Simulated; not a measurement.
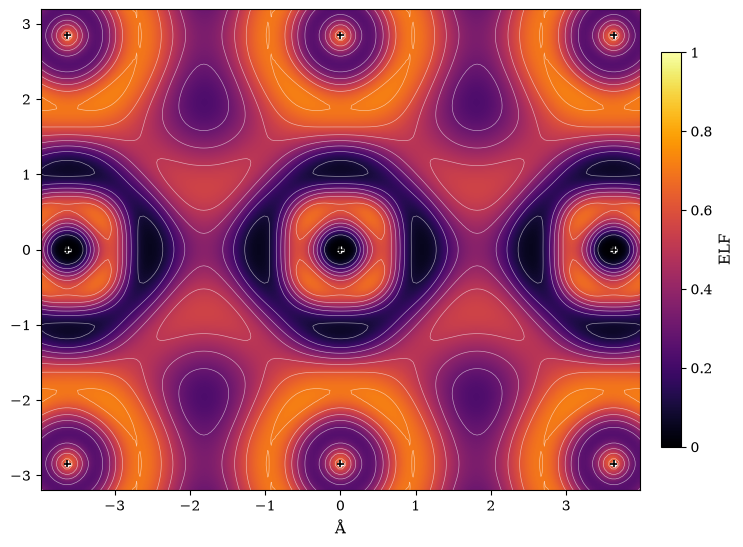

The electron localisation function on a plane through atoms (crosses mark nuclei in the plane).

All numbers below come from DFT, r2SCAN, PAW with the program's default frozen-core files, scalar-relativistic.

Candidates:
A. Fe, a = 3.05 Å, b = 3.05 Å, c = 3.05 Å, α = 90.00°, β = 90.00°, γ = 90.00°. Space group Im-3m; computed pressure about −21 GPa in this cell; spin-polarised.
B. TiSi, a = 3.63 Å, b = 4.24 Å, c = 3.80 Å, α = 90.00°, β = 90.00°, γ = 90.00°. Space group Cmmm; a cell that goes back to a database of computed crystals (as listed there, or changed since), not necessarily the ambient phase; spin-polarised.

> Which system is this?

Candidate B: TiSi on the (011) plane of the conventional cell, which holds Ti and Si. Ti–Si (2.85 Å): the ELF peaks at about 0.70 in the valence shell of Si, 1.0 Å from its nucleus, and is about 0.35 at the midpoint.

Cost: of two timed runs behind this, the shorter needed 5.5 s of wall time and the longer 29 s, on one thread of Intel Xeon Platinum 8488C (Sapphire Rapids) or Intel Xeon Platinum 8559C (Emerald Rapids). The hosts were shared, so the times are rough. The program was a development build.
